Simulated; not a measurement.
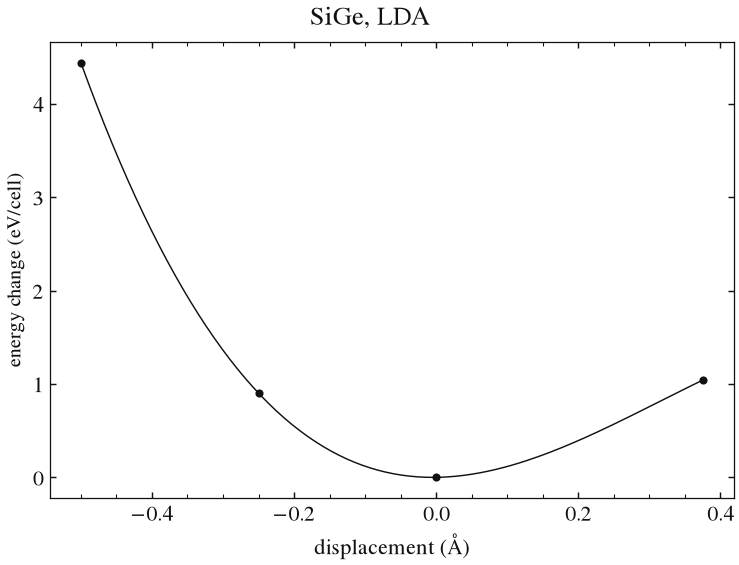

The picture above shows the energy change against displacement for SiGe, space group P6_3mc (No. 186).

Structure:
```xyz
4
Lattice="3.9045 0.0000 0.0000 -1.9522 3.3814 0.0000 0.0000 0.0000 6.4508" Properties=species:S:1:pos:R:3 pbc="T T T"
Si    1.9522    1.1271    5.6419
Si    0.0000    2.2542    2.4165
Ge    1.9522    1.1271    3.2279
Ge    0.0000    2.2542    0.0025
```

Computed with an electronic-structure code: all atoms of one element of a crystal moved along a line, all else fixed, by plane-wave density functional theory with PAW datasets, free energies less that of the undisturbed cell, pressure positive in compression; scalar-relativistic. Level: LDA, no spin polarisation.

wave cutoff 420 eV; k mesh 12×12×6; occupations Gaussian; smearing width 0.03 eV; k shift (0, 0, 0) (mesh steps); start as given; moved element Si; direction (0, 0, 1) (Cartesian unit vector).

From this curve and the settings, what does the calculation give for the force along the direction (sum over moved atoms), pressure and gap on the k mesh at the same points?

The force along the direction (sum over moved atoms) falls from 21.8 eV/Å at displacement −0.500 Å to −4.1 eV/Å at 0.375 Å, and changes sign near 0.00 Å. The pressure goes from 11.5 GPa at displacement −0.500 Å to 0.6 GPa at 0.375 Å, not monotonically, with a low of −2.1 GPa at 0.000 Å, and changes sign near −0.23 Å and 0.29 Å. The gap on the k mesh is zero at displacement −0.500 Å, −0.250 Å and 0.375 Å and open elsewhere, at most 0.352 eV at 0.000 Å.

```
displacement (Å)  force along the direction (sum over moved atoms) (eV/Å)  pressure (GPa)  gap on the k mesh (eV)
          -0.500                                                     21.8            11.5                   0.000
          -0.250                                                      7.9             0.1                   0.000
           0.000                                                      0.0            -2.1                   0.352
           0.375                                                     -4.1             0.6                   0.000
```

Note: gap closes along the scan on a mesh chosen for the insulator; narrow smearing for a metal; reference crystal is not relaxed.

Timing: 4 of the runs behind this (LDA single point; inputs of 4 atoms) took 24 to 33 s of wall time each, on one thread (processor not recorded). Launch command: `dft run input.yaml --threads 1 --pin off --max-ram 1228MiB --backend cpu --events-out ev --progress --plain --runs-dir out`. The program was a development build.
